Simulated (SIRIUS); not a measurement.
**A series of single points on AgCl**

System: AgCl (Fm-3m, 2 atoms in the cell).
Method: Kohn-Sham DFT of a periodic cell, PBEsol, dojo-sr-pbesol-0.4.1-standard, no spin polarisation (SIRIUS 7.10.0).

The 7 runs differ only in the geometry, by an even scaling of the cell at fixed fractional positions. The structure derives from an entry of the Crystallography Open Database.

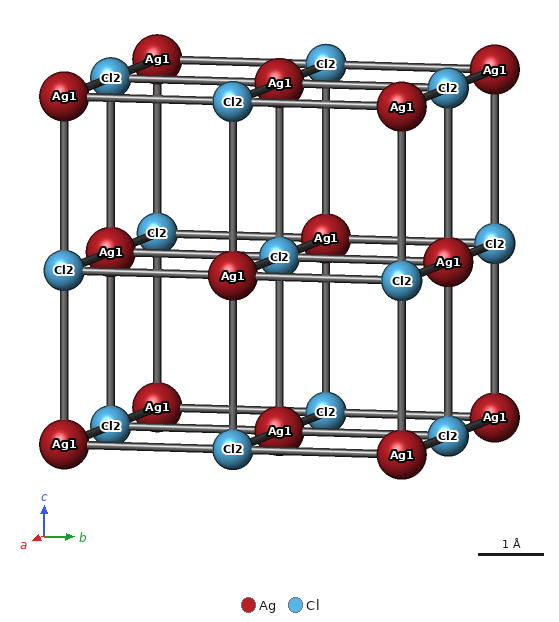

Figure 1. The structure of run 4 (ball-and-stick view of the cell 4 times as large as that of the calculation, set on its symmetry axes, seen slightly off an axis; atoms are numbered from 1 in the order of the input). An atom can appear more than once, as a periodic image.

### Input of run 4
```
{
  "control": {
    "processing_unit": "cpu",
    "verbosity": 2,
    "num_bands_to_print": 21,
    "print_forces": true,
    "print_stress": true
  },
  "parameters": {
    "electronic_structure_method": "pseudopotential",
    "xc_functionals": ["XC_GGA_X_PBE_SOL", "XC_GGA_C_PBE_SOL"],
    "gk_cutoff": 9.1,
    "pw_cutoff": 18.2,
    "ngridk": [8, 8, 8],
    "shiftk": [0, 0, 0],
    "smearing": "fermi_dirac",
    "smearing_width": 0.0018374661,
    "num_bands": 21,
    "num_mag_dims": 0,
    "num_dft_iter": 100,
    "energy_tol": 1e-08,
    "density_tol": 1e-06
  },
  "iterative_solver": {
    "type": "davidson",
    "min_tolerance": 1e-09,
    "tolerance_scale": [0.1, 0.25]
  },
  "mixer": {
    "type": "anderson",
    "beta": 0.7,
    "max_history": 8
  },
  "settings": {
    "tol_ne": 1e-10,
    "pseudo_grid_cutoff": 6.5
  },
  "unit_cell": {
    "lattice_vectors": [
      [0.0, 0.707106781187, 0.707106781187],
      [0.707106781187, 0.0, 0.707106781187],
      [0.707106781187, 0.707106781187, 0.0]
    ],
    "lattice_vectors_scale": 7.3092227205,
    "atom_coordinate_units": "lattice",
    "atom_types": ["Ag", "Cl"],
    "atom_files": {
      "Cl": "Cl.json",
      "Ag": "Ag.json"
    },
    "atoms": {
      "Ag": [
        [0.0, 0.0, 0.0]
      ],
      "Cl": [
        [0.5, 0.5, 0.5]
      ]
    }
  }
}
```

Command:
```bash
upf_to_json Cl.upf
upf_to_json Ag.upf
OMP_NUM_THREADS=1 sirius.scf --input=sirius.json --output=out.json --task=0
```

Lattice vectors (Å) and fractional positions of run 4:
```
   0.000000    2.735000    2.735000
   2.735000    0.000000    2.735000
   2.735000    2.735000    0.000000
Ag  0.000000  0.000000  0.000000
Cl  0.500000  0.500000  0.500000
```

Run 5 has the same physical settings and fractional positions; its lattice vectors (Å) are:
```
   0.000000    2.753113    2.753113
   2.753113    0.000000    2.753113
   2.753113    2.753113    0.000000
```

### Results, with one run withheld

```csv
run,volume per atom (Å³),"free energy per atom, from the lowest run given (meV)",pressure (GPa),gap on the mesh (eV)
1,19.231,9.08,3.15,0.73
2,19.640,2.79,1.69,0.73
3,20.049,0.00,0.40,0.73
4,20.458,0.29,−0.73,0.73
5,20.868,?,?,?
6,21.277,8.70,−2.60,0.73
7,21.686,16.20,−3.37,0.74
```

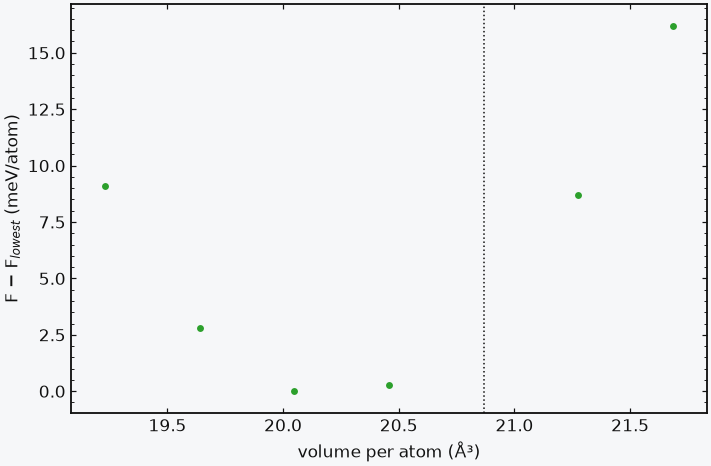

Figure 2. Free energy per atom of the runs given; the dotted line marks run 5.

Estimate the energy of run 5 from the others.

A cubic polynomial in V^(−2/3) (the Birch–Murnaghan form), fitted to the 6 runs given, misses them by under 0.01 meV per atom. With x = V^(−2/3) − 0.13412 Å⁻², it reads F = −0.042406 − 578.36 x + 4.3843e+05 x² + 2.0913e+06 x³ (meV per atom). At run 5 it gives 3.30 meV per atom, and the run itself gives 3.30. The slope of the fit gives a pressure −dF/dV of −1.67 GPa there, and the run prints −1.72 GPa. The two needn't agree exactly: the fit is approximate, and the printed stress carries an error of its own. The fit has its minimum at 20.211 Å³ per atom, where V d²F/dV² gives 56.6 GPa: the bulk modulus at this level, since symmetry fixes the shape and the positions.

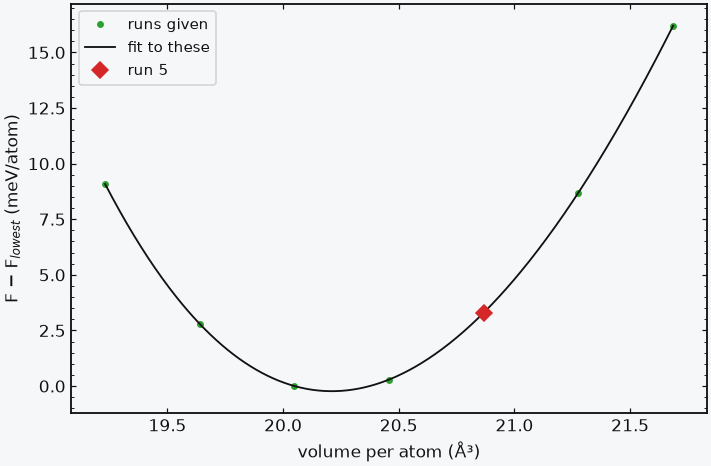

Figure 3. The fit and the withheld run.

### Some lines of the output (run 5)
```
[...]
[find] Efermi                         :       0.32517198
[find] Total energy                   :    -171.28405219 (Ha),    -342.56810437 (Ry)
[find] Free energy (E-TS)             :    -171.28405258 (Ha),    -342.56810515 (Ry)
[find] band gap (eV)                  :       0.72955157
[find] Efermi                         :       0.32514122
[find] Total energy                   :    -171.28405220 (Ha),    -342.56810439 (Ry)
[find] Free energy (E-TS)             :    -171.28405259 (Ha),    -342.56810518 (Ry)
[find] band gap (eV)                  :       0.72961470
[find] Efermi                         :       0.32514035
[find] Total energy                   :    -171.28405220 (Ha),    -342.56810440 (Ry)
[find] band gap (eV)                  :       0.72963884
[find] Efermi                         :       0.32514057
[find] band gap (eV)                  :       0.72962155
[find] Efermi                         :       0.32514040
```

Timing: 7 timed runs behind this (PBEsol single point; inputs of 2 atoms) took 39 to 45 s of wall time each (median 42 s), on one thread of Arm Neoverse V2. The hosts were shared with other jobs, which can slow a run.
